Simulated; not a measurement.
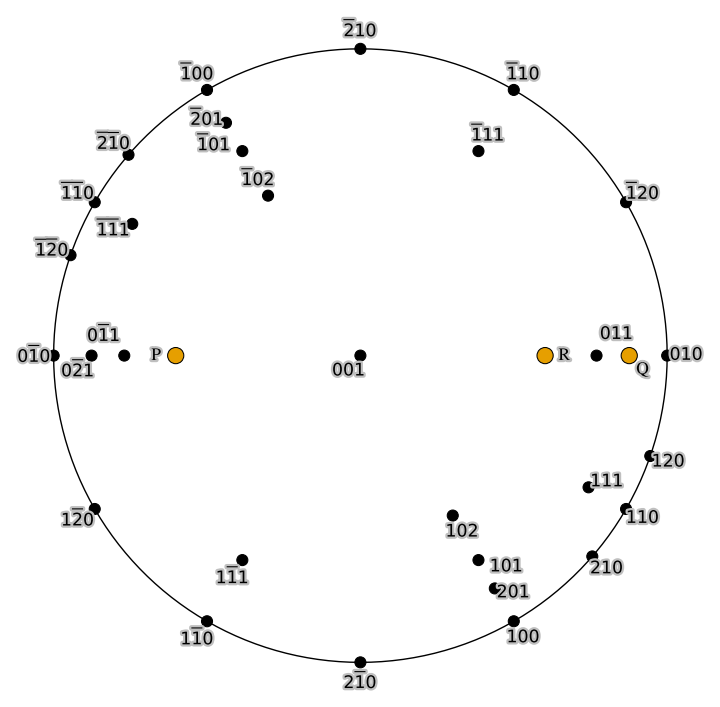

For In, coordinates from a relaxation with the program, DFT PBE+D3(BJ), scalar-relativistic, plane waves, PAW: stereographic projection of plane normals (upper hemisphere) centred on (0 0 1). All values are computed from the atomic coordinates in the standard setting (tolerance 0.002 Å).

a = 3.327 Å, b = 3.327 Å, c = 10.884 Å, α = 90.00°, β = 90.00°, γ = 120.00°.

Index the poles marked P, Q, R.

Answer. P is (0 −1 2), in four indices (0 −1 1 2), 62.1° from the centre; Q is (0 2 1), in four indices (0 2 −2 1), 82.5° from the centre; R is (0 1 2), in four indices (0 1 −1 2), 62.1° from the centre.

What is the angle between the normals of (0 0 1) and (1 2 0), and what are their d_hkl = 1/|g|?

Answer. 90.0°; d = 10.884 Å and 1.089 Å.

Run time: a run of the PBE+D3(BJ) cell relaxation behind this needed 1.8 min of wall time on one thread of Intel Xeon Platinum 8488C (Sapphire Rapids). Shared host; development build.
